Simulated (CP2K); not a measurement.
# Energy of ZrS2 along an even scaling of the cell

System: ZrS2 (P-3m1, 3 atoms in the cell).
Method: Kohn-Sham DFT of a periodic cell, PBE, GTH-PBE with UZH-TZVP basis, no spin polarisation (CP2K 2026.2).

The 6 runs differ only in the geometry, by an even scaling of the cell at fixed fractional positions. The structure derives from a Materials Project entry.

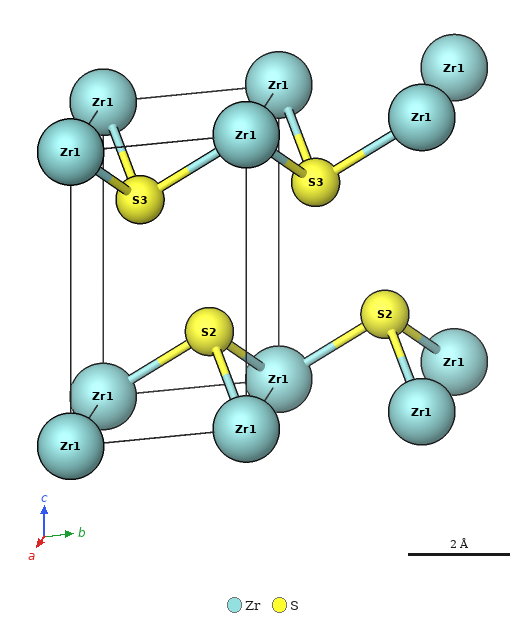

Figure 1. The structure of run 4 (ball-and-stick view of the cell of the calculation, repeated 1 × 2 × 1, seen slightly off an axis; atoms are numbered from 1 in the order of the input).

**Input of run 4**
```
&GLOBAL
  PROJECT zrs2_eos
  RUN_TYPE ENERGY_FORCE
  PRINT_LEVEL LOW
&END GLOBAL
&FORCE_EVAL
  METHOD QS
  STRESS_TENSOR ANALYTICAL
  &DFT
    BASIS_SET_FILE_NAME BASIS_MOLOPT_UZH
    POTENTIAL_FILE_NAME POTENTIAL_UZH
    WFN_RESTART_FILE_NAME previous-RESTART.kp
    &MGRID
      CUTOFF 450
      REL_CUTOFF 60
      NGRIDS 5
    &END MGRID
    &QS
      METHOD GPW
      EPS_DEFAULT 1.0E-10
    &END QS
    &KPOINTS
      SCHEME MONKHORST-PACK 8 8 5
      GAMMA_CENTERED T
      SYMMETRY T
      SYMMETRY_BACKEND SPGLIB
    &END KPOINTS
    &SCF
      SCF_GUESS RESTART
      EPS_SCF 1.0E-6
      MAX_SCF 100
      ADDED_MOS 15
      CHOLESKY OFF
      EPS_EIGVAL 1.0E-7
      &DIAGONALIZATION ON
        ALGORITHM STANDARD
      &END DIAGONALIZATION
      &MIXING ON
        METHOD BROYDEN_MIXING
        ALPHA 0.4
        BETA 1.5
        NBUFFER 8
      &END MIXING
      &SMEAR ON
        METHOD FERMI_DIRAC
        ELECTRONIC_TEMPERATURE [K] 580.226
      &END SMEAR
    &END SCF
    &XC
      &XC_FUNCTIONAL
        &GGA_X_PBE
        &END GGA_X_PBE
        &GGA_C_PBE
        &END GGA_C_PBE
      &END XC_FUNCTIONAL
    &END XC
    &PRINT
      &KPOINTS ON
      &END KPOINTS
      &MULLIKEN ON
      &END MULLIKEN
      &MO ON
        ENERGIES T
        OCCUPATION_NUMBERS T
        &EACH
          QS_SCF 0
        &END EACH
        ADD_LAST NUMERIC
      &END MO
    &END PRINT
  &END DFT
  &SUBSYS
    &CELL
      A 3.7158295043 0.0000000000 0.0000000000
      B -1.8579147522 3.2180027468 0.0000000000
      C 0.0000000000 0.0000000000 6.0810853085
      PERIODIC XYZ
    &END CELL
    &COORD
      Zr  0.0000000000 0.0000000000 0.0000000000
      S   -0.0000000002 2.1453351646 1.4467508233
      S   1.8579147523 1.0726675822 4.6343344852
    &END COORD
    &KIND Zr
      BASIS_SET TZVP-MOLOPT-PBE-GTH-q12
      POTENTIAL GTH-PBE-q12
    &END KIND
    &KIND S
      BASIS_SET TZVP-MOLOPT-PBE-GTH-q6
      POTENTIAL GTH-PBE-q6
    &END KIND
    &PRINT
      &ATOMIC_COORDINATES ON
      &END ATOMIC_COORDINATES
      &CELL ON
      &END CELL
    &END PRINT
  &END SUBSYS
  &PRINT
    &FORCES ON
    &END FORCES
    &STRESS_TENSOR ON
    &END STRESS_TENSOR
  &END PRINT
&END FORCE_EVAL
```

Command:
```bash
OMP_NUM_THREADS=1 cp2k.psmp -i zrs2_eos.inp -o zrs2_eos.out
```

Run 3 differs from it as follows:
```diff
-      A 3.7158295043 0.0000000000 0.0000000000
-      B -1.8579147522 3.2180027468 0.0000000000
-      C 0.0000000000 0.0000000000 6.0810853085
+      A 3.6666074238 0.0000000000 0.0000000000
+      B -1.8333037119 3.1753751747 0.0000000000
+      C 0.0000000000 0.0000000000 6.0005316473
-      S   -0.0000000002 2.1453351646 1.4467508233
-      S   1.8579147523 1.0726675822 4.6343344852
+      S   -0.0000000002 2.1169167832 1.4275863042
+      S   1.8333037121 1.0584583915 4.5729453431
```

**Results, with one run withheld**

```tsv
run	volume per atom (Å³)	free energy per atom, from the lowest run given (meV)	pressure (GPa)	gap on the mesh (eV)
1	22.337	33.05	7.16	1.02
2	22.813	15.37	4.79	1.03
3	23.288	?	?	?
4	24.238	0.00	−1.04	1.06
5	24.714	5.48	−2.62	1.07
6	25.189	15.41	−4.05	1.07
```

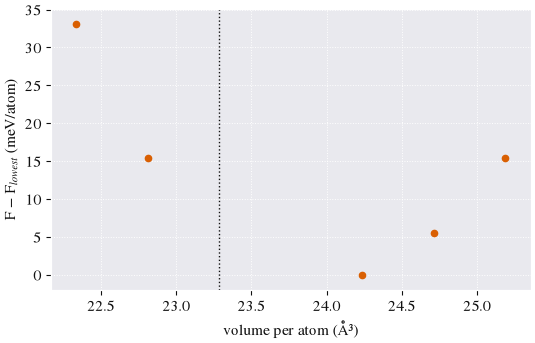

Figure 2. Free energy per atom of the runs given; the dotted line marks run 3.

What should run 3 give?

A cubic polynomial in V^(−2/3) (the Birch–Murnaghan form), fitted to the 5 runs given, misses them by under 0.01 meV per atom. With x = V^(−2/3) − 0.12081 Å⁻², it reads F = −0.72012 + 946.96 x + 1.0346e+06 x² + 2.2436e+05 x³ (meV per atom). At run 3 it gives 4.41 meV per atom, and the run itself gives 4.39. The slope of the fit gives a pressure −dF/dV of 2.65 GPa there, and the run prints 2.65 GPa. The fit has its minimum at 23.951 Å³ per atom, where V d²F/dV² gives 89.1 GPa. Cell shape and fractional positions are held, so this is the stiffness under even scaling; the relaxed bulk modulus wasn't computed and can be far lower in a crystal of layers, chains or molecules like this one. The gap on the mesh goes, without turning, from 1.02 eV in run 1 to 1.07 eV in run 6; run 3 has 1.04 eV. These are gaps of this functional on this mesh, which can miss the band edges; they aren't the measured gap.

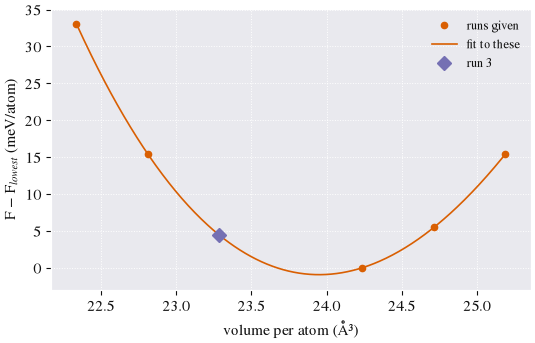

Figure 3. The fit and the withheld run.

**Some lines of the output (run 3)**
```
[...]
 CELL| Volume [angstrom^3]:                                            69.863315
 CELL_REF| Volume [angstrom^3]:                                        69.863315
                        Smear method:                                FERMI_DIRAC
  Step     Update method      Time    Convergence         Total energy    Change
  Fermi energy:                                                 0.20470079045837
  Total energy:                                               -67.24432820244613
  Total energy (extrapolated to T->0):                        -67.24432816976848
 MO| E(Fermi):            0.204701 a.u.          5.570192 eV
 MO| Band gap:            0.131332 a.u.          3.573730 eV
 MO| Band gap:            0.132527 a.u.          3.606253 eV
 MO| Band gap:            0.131755 a.u.          3.585225 eV
 MO| Band gap:            0.112701 a.u.          3.066746 eV
 MO| Band gap:            0.113970 a.u.          3.101269 eV
```

Timing: 6 timed runs behind this (PBE single point; inputs of 3 atoms) took 34 to 39 s of wall time each (median 36 s), on one thread of Arm Neoverse V1. The hosts were shared with other jobs, which can slow a run.
